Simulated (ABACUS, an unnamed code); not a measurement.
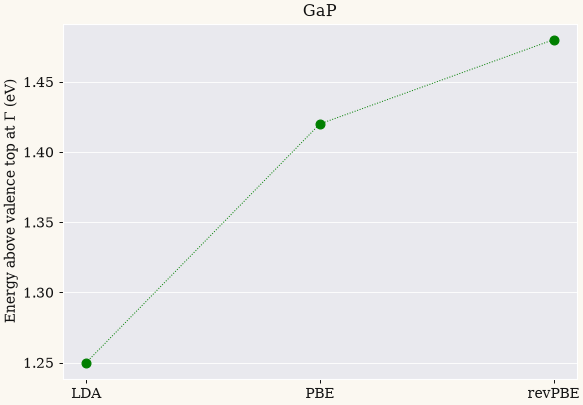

Lowest conduction level at Γ, counted from the valence-band top at Γ, by several methods on one cell of wurtzite GaP, space group P6_3mc (No. 186), 4 atoms in the cell, volume scaled by a factor 0.98; a = 3.816 Å, c = 6.290 Å (hexagonal axes). All runs are without spin-orbit coupling and carry no moments. The cell is at 4 GPa in PBE.

| method | program | Γ (eV) |
| --- | --- | --- |
| LDA | unnamed code | 1.25 |
| PBE | unnamed code | 1.42 |
| revPBE | unnamed code | 1.48 |

One method is left out: r2SCAN. Predict its row. It was run as: r2SCAN, SG15 ONCV 1.2 PBE, 5×5×3 k mesh, 1279 eV cutoff, Fermi-Dirac smearing of 0.05 eV (ABACUS 3.10.1).

Answer. r2SCAN gives 1.60 eV at Γ, which is +0.18 eV from PBE at Γ.

How do the methods rank at Γ?

Answer. From low to high: LDA 1.25, PBE 1.42, revPBE 1.48, r2SCAN 1.60 eV. Too close to rank are PBE against revPBE (different potentials and cutoffs).

Settings. LDA: unnamed-code PAW, 8×8×4 k mesh, 420 eV cutoff, Fermi-Dirac smearing of 0.05 eV (unnamed code). PBE: unnamed-code NC, 8×8×4 k mesh, 1088 eV cutoff, Fermi-Dirac smearing of 0.05 eV (unnamed code). revPBE: unnamed-code PAW, 8×8×4 k mesh, 420 eV cutoff, Fermi-Dirac smearing of 0.05 eV (unnamed code).

These are four of the 9 methods that were run on this cell. The runs come from different programs and meshes, which adds differences of its own. LDA, GGA and most meta-GGA functionals understate gaps. The usual form of GaP is zincblende. LDA and revPBE: the PAW data sets were made with another functional. r2SCAN: the potentials were made for another functional.

Wall times with 4 atoms in the input: revPBE single point in the unnamed code, 2.7 s on 2 threads; LDA single point in the unnamed code, 3.6 s on 2 threads; PBE single point in the unnamed code, 7.5 s on 2 threads. They ran on various Arm Neoverse and Intel Xeon processors. Each time covers all that its run computed. The hosts were shared with other jobs. The unnamed code was a development build.
